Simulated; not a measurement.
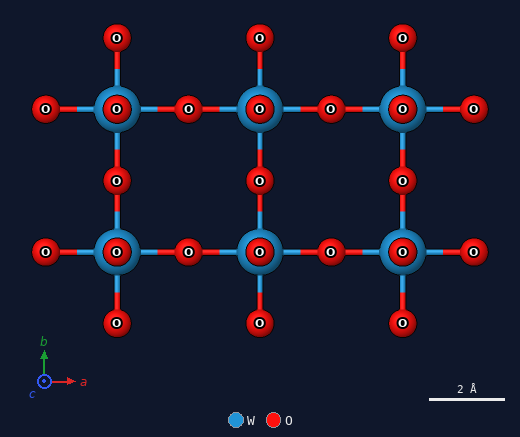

A crystal of WO$_{3}$ (set up in Pm-3m), before the relaxation. A ball-and-stick model of the cell of the calculation, repeated 2 × 1 × 1 with one cell outlined, seen along the c axis.

Case: relaxed at 7 GPa.

Theory: DFT PBE, scalar-relativistic, plane waves, PAW.

The input:
```yaml
crystal:
  lattice:
    - [3.8261309332, 0.0, 0.0]
    - [0.0, 3.8261309332, 0.0]
    - [0.0, 0.0, 3.8261309332]
  atoms:
    - { symbol: W, position: [0.0, 0.0, 0.0] }
    - { symbol: O, position: [0.0, 0.0, 0.5] }
    - { symbol: O, position: [0.0, 0.5, 0.0] }
    - { symbol: O, position: [0.5, 0.0, 0.0] }
basis:
  ecutwfc: 420
kpoints:
  mp_grid: { grid: [8, 8, 8] }
hamiltonian:
  xc: pbe
scf:
  occupations: { method: fixed }
output:
  forces: true
  stress: true
  eigenvalues: true
relax:
  adjacent_minimum: "off"
  f_tol: 0.001
  max_steps: 60
  cell: { stress_tol: 0.02, p_target: 7.0 }
```

Run as
```bash
dft run input.yaml --threads 1 --pin off --max-ram 3072MiB --backend cpu --events-out ev --progress --plain --runs-dir out
```

Question: Where does the relaxation end?

Answer: The atoms keep their places relative to the cell (all moves are under 0.005 Å). The drawn cell changes as follows: a = b = c 3.826 → 3.790 Å (−0.9 %); the volume changes by −2.8 %. Near-neighbour distances that change, for instance: W1–O2 1.913 → 1.895 Å. The space group stays Pm-3m (No. 221). Over 4 accepted moves (6 points after the start) the energy rises by 33.2 meV per cell of the calculation. With the target pressure of 7 GPa, the enthalpy E + pV changes by −34.8 meV per cell of the calculation. All forces vanish by symmetry, so only the cell relaxes. Pressure: 0.00 GPa at the start and 7.00 GPa at the end. At 2 points the geometry stayed and the basis and grid were re-selected for the new cell (energy shift of 5.4 meV per cell of the calculation at most each time). Cost: 16 s on 1 thread of Intel(R) Xeon(R) Platinum 8259CL CPU @ 2.50GHz (Skylake/Cascade Lake), on a shared host, peak memory 0.4 GiB.

The end point in the same view:

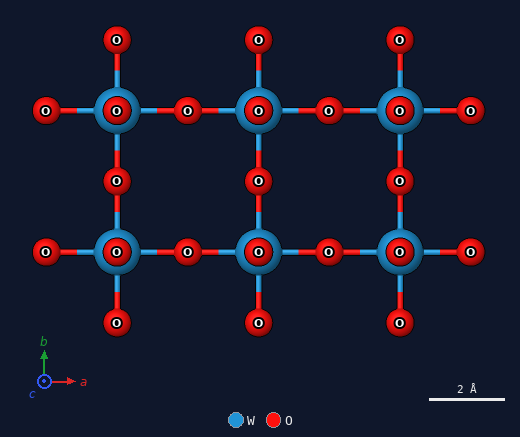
